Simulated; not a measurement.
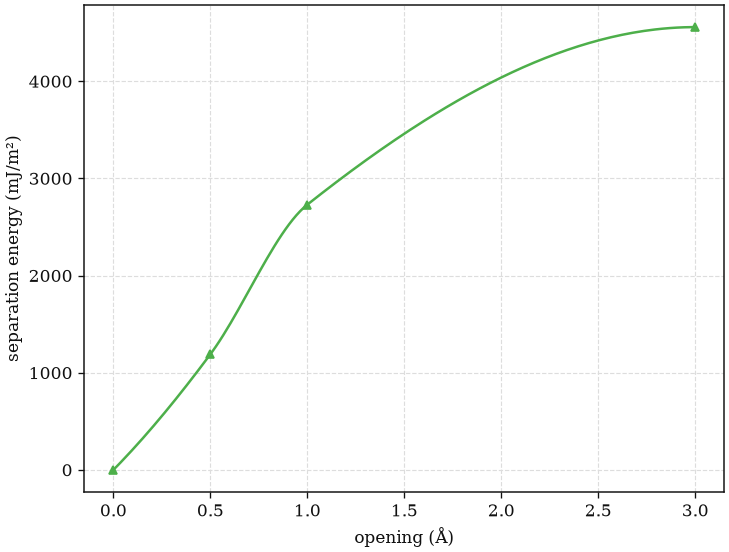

The figure shows the separation energy against opening for Ni, space group Im-3m (No. 229).

Starting cell:
```xyz
6
Lattice="-1.3775 1.3775 -1.3775 -1.3775 -1.3775 1.3775 0.0000 8.2652 8.2652" Properties=species:S:1:pos:R:3 pbc="T T T"
Ni    0.0000    7.5763    7.5763
Ni   -1.3775    0.6886    0.6886
Ni    0.0000    2.0662    2.0662
Ni   -1.3775    3.4437    3.4437
Ni    0.0000    4.8212    4.8212
Ni   -1.3775    6.1988    6.1988
```

Calculation: rigid opening of a crystal across a plane by lengthening cell vector c along the normal, one cut a cell, unrelaxed, by plane-wave density functional theory with PAW datasets, free energies less that of the undisturbed cell; scalar-relativistic. Level: PBEsol, collinear spin.

```tsv
setting	value
wave cutoff	420 eV
k mesh	26×26×5
occupations	Gaussian
smearing width	0.15 eV
k shift	(0, 0, 0) (mesh steps)
start	relaxed
height of the cut	0 (fraction of cell vector c)
```

From this curve and the settings, what does the calculation give for the traction and total moment at the same points?

The traction goes from −0.19 GPa at opening 0.0 Å to 1.28 GPa at 3.0 Å, not monotonically, with a high of 33.95 GPa at 0.5 Å. The total moment rises from 3.159 μB/cell at opening 0.0 Å to 3.546 μB/cell at 3.0 Å.

```json
{"opening (Å)": "0.0", "traction (GPa)": "-0.19", "total moment (μB/cell)": "3.159"}
{"opening (Å)": "0.5", "traction (GPa)": "33.95", "total moment (μB/cell)": "3.359"}
{"opening (Å)": "1.0", "traction (GPa)": "25.47", "total moment (μB/cell)": "3.472"}
{"opening (Å)": "3.0", "traction (GPa)": "1.28", "total moment (μB/cell)": "3.546"}
```

Note: state may not be the lowest.

Run times: 4 of the runs behind this (PBEsol single point; inputs of 6 atoms) took 3.9 to 7.5 min of wall time each, on 2 threads of Arm Neoverse V1. Launch command: `dft run input.yaml --threads 2 --pin off --max-ram 5120MiB --backend cpu --events-out ev --progress --plain --runs-dir out`. The hosts were shared, and the program was a development build.
